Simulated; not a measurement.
Given this structure:

```xyz
9
Lattice="5.0258 0.0000 0.0000 -2.5129 4.3524 0.0000 0.0000 0.0000 5.5134" Properties=species:S:1:pos:R:3 pbc="T T T"
Si    3.8266    2.0771    0.9189
Si    1.3137    2.2754    2.7567
Si    2.3984    0.0000    4.5945
O     0.8313    3.6553    3.4675
O     2.7499    2.5475    2.0459
O     3.3441    0.6972    0.2081
O     1.4446    1.1078    3.8837
O     0.2371    1.8049    1.6297
O    -1.0683    3.2447    5.3053
```

Q: What would you see if this were drawn?

A: Chemical formula SiO2. The structure has P3_121 (No. 152) symmetry and a primitive hexagonal lattice. It has 9 atoms to the cell (3 Si, 6 O). The polyhedra are SiO4 tetrahedra; they share corners. The coordination shell of Si holds four O in a tetrahedral arrangement at 1.63 Å. O is coordinated by two Si in a bent arrangement at 1.63 Å. The bonds build a three-dimensional framework.

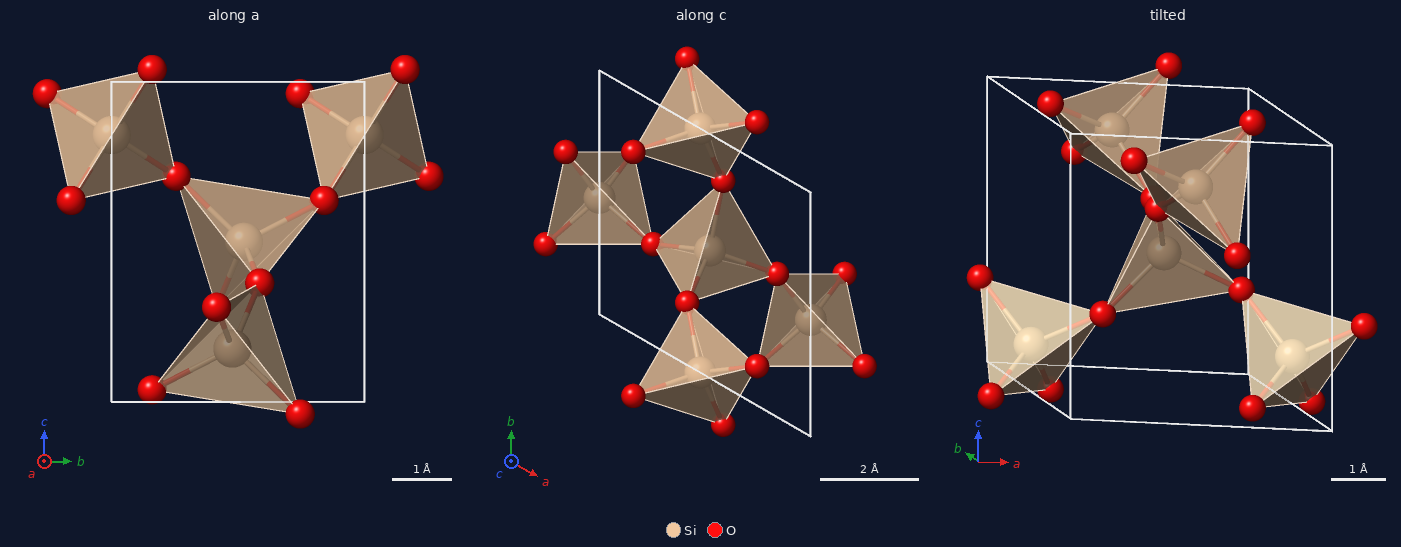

An orthographic polyhedral view of the structure, along the a axis, along the c axis and slightly off an axis. The box is the conventional unit cell; atoms on or close to its faces, edges and corners are drawn wherever they repeat. Some neighbours outside the box are added. Colours: silicon light orange, oxygen red.

The model was built from a structure listed in the Materials Project. The geometry was optimised with DFT PBE, scalar-relativistic, plane waves, PAW.

Time and hardware: the PBE cell relaxation behind this (9 atoms in its input) took 59 s of wall time on 2 threads of Arm Neoverse V1, with a peak memory of 0.39 GiB. Command: `dft run input.yaml --threads 2 --pin off --max-ram 5120MiB --backend cpu --events-out ev --progress --plain --runs-dir out`. The host was shared, and the program was a development build.
